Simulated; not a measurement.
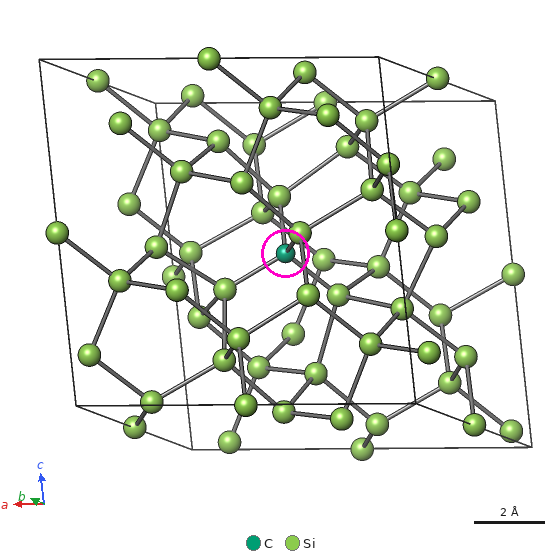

The structure above is drawn in ball-and-stick style and viewed from a general direction. Thin lines show the supercell, with boundary atoms drawn in all their periodic places. The host is Si, in a cell of 48 sites, and the cell is neutral. A ring marks the defect's site.

Question: What defect is present?

Answer: Carbon on a silicon site (a substitutional impurity). It is bonded to four Si in a tetrahedral arrangement at about 2.0 Å.

The atoms were relaxed in the host's cell with DFT PBE, scalar-relativistic, plane waves, PAW.

Cost: the PBE relaxation behind this (48 atoms in its input) took 88 s of wall time on 4 threads of Arm Neoverse V1, with a peak memory of 1.6 GiB. The machine was shared with other jobs. The program was a development build.
